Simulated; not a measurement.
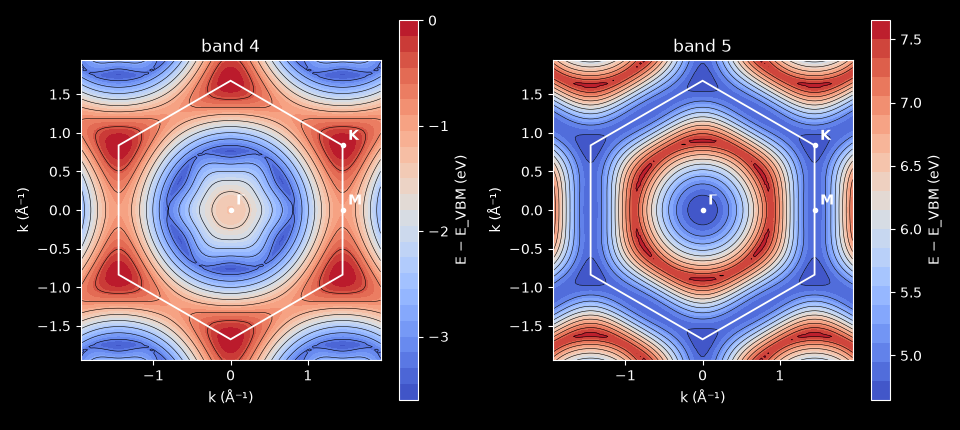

Two bands of a BN monolayer (space group of the slab cell P-6m2) over the plane of the sheet: the highest mostly filled and the lowest mostly empty one.

Method: DFT PBE, scalar-relativistic, plane waves, PAW; levels and slopes on a dense k mesh at the converged density. No spin polarisation. Mesh 72×72×1, interpolated with the band slopes. The geometry was not relaxed. The cell comes from a database of computed structures, not from a measurement.

Give both levels and their distance at the named points.

| point | lower band (eV) | upper band (eV) | distance (eV) |
| --- | --- | --- | --- |
| Γ | −1.34 | 4.65 | 5.99 |
| K | 0.00 | 4.70 | 4.70 |
| M | −0.91 | 4.81 | 5.72 |

Where are the band edges of the whole zone?

The valence band has two equivalent maxima at K, mass 0.64 mₑ in all directions; the conduction band has one minimum at Γ, mass 0.95 mₑ in all directions. The gap is indirect, 4.65 eV at this level of theory, which underestimates gaps and can reorder valleys that lie close. It is nearly direct: the smallest vertical gap, at K, is only 4.70 eV, so the kind of gap isn't settled at this level. Another valley lies within 0.05 eV of an edge.

Cost: the run behind this (2 atoms in its input) took 29 s (wall time) on one thread of Intel Xeon Platinum 8259CL (Skylake/Cascade Lake), with a peak memory of 0.48 GiB. Command: `dft run input.yaml --threads 1 --pin off --max-ram 3072MiB --backend cpu --events-out ev --progress --plain --runs-dir out`. The host was shared, and the program was a development build.
